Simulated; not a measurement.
# A point defect in Ga2O3: what the electrons do

Supercell: a = 7.31 Å, b = 7.31 Å, c = 7.31 Å, α = 86.29°, β = 86.29°, γ = 86.29°.

Computed with DFT PBE, scalar-relativistic, plane waves, PAW.

Core electrons are frozen (PAW), so the maps are meaningful between the atoms, not at the nuclei.

### 1. The defect

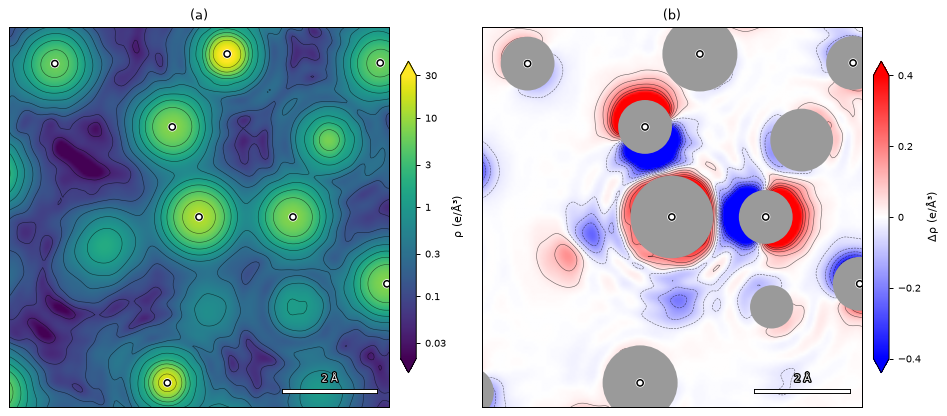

A point defect in Ga2O3, in a 40-site supercell (relaxed): (a) valence pseudo-density and (b) its difference from the perfect crystal, on a plane through the defect site (centre) and two of its neighbours; periodic copies of the defect may show near the edges. Circles mark nuclei; grey discs cover the cores in (b).

Host space group R-3c; k mesh 3×3×3, Gaussian smearing of 0.05 eV; spin-polarised. The host cell comes from a database of computed structures, not from a measurement. Periodic copies of the defect are only 7.3 Å apart, so its states may overlap. The defect started at one place with small seeded moments; other sites and spin states weren't tried.

> Which defect is it: interstitial H, In on a gallium site or interstitial Li?

In on a gallium site: the site holds an atom whose density differs from that of its host twins. Counted by group, the number of valence electrons is unchanged (the map also holds any semicore shells that the PAW files keep).

### 2. States near the Fermi level

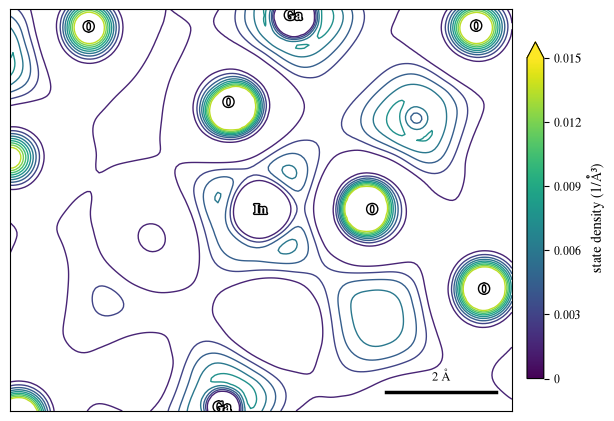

In on a gallium site in Ga2O3 (40-site supercell, relaxed). Density of the Kohn–Sham states between +1.38 and +1.99 eV from the Fermi level (set midway between the highest filled and lowest empty level), scaled to one electron: a map on a plane through the defect site (centre) and two of its neighbours; periodic copies of the defect may show near the edges.

> Is this a localised defect state, and where does it sit?

The state is spread over much of the cell: about 20 % lies on the seven atoms within 2.3 Å of the site, out of 40.
- Shares are sums over atomic cells sized by the Bader volumes.
- Projected on a minimal set of atomic orbitals, a measure other than the cells, its character is Ga 4s (55 %) and O 2s (40 %).
- The window holds 0.1 one-electron states a cell.
- The perfect supercell's gap on this k mesh is 2.8 eV (semilocal functionals narrow gaps, and a coarse mesh can miss the band edges).

### 3. Changing the charge

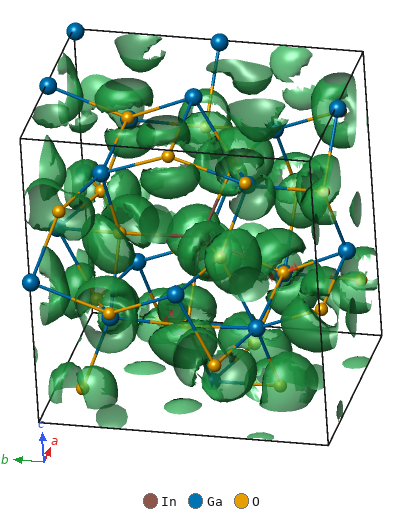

In on a gallium site in Ga2O3 (40-site supercell, charge +1 at the neutral defect's positions). Change of density from the neutral defect, for each electron removed, positive where density is lost: green surfaces at +0.004 and red ones at −0.004 1/Å³, in the supercell (defect at the centre) seen at an oblique angle (the regions close to the nuclei are left out). Cores are masked to 0.9 Å (In), 0.8 Å (Ga) and 0.6 Å (O).

Host space group R-3c; k mesh 3×3×3, Gaussian smearing of 0.05 eV; spin-polarised; the charge is compensated by a uniform background, with no correction for the cell's size. The host cell comes from a database of computed structures, not from a measurement. Periodic copies of the defect are only 7.3 Å apart, so its states may overlap. The defect started at one place with small seeded moments; other sites and spin states weren't tried.

> Does the defect hold the charge?

The map is the change of the whole density, so it holds the host's screening as well as the carrier: under 10 % of it stands above the even share that like atoms far from the site hold, and about 25 % lies on the seven atoms within 2.3 Å of the site, out of 40. Shares are sums over atomic cells sized by the Bader volumes. Semilocal functionals spread out holes in oxides and halides, where they can trap themselves on one or two anions. Neither charge state keeps a moment in this calculation; in the one with an odd electron count both spins share partly filled bands, which isn't shown to be the ground state. The charged cell has no gap at its Fermi level and the moment changes by less than the charge: the charge is exchanged largely with partly filled bands or levels, so in this small cell it isn't a clean charge state of the defect, whatever the isolated defect does.

Run times: 8.3 min (neutral defect), 15 s (perfect supercell), 6.9 min (state densities) and 10 min (charged defect), on 4 threads of Arm Neoverse N1, on a shared host.
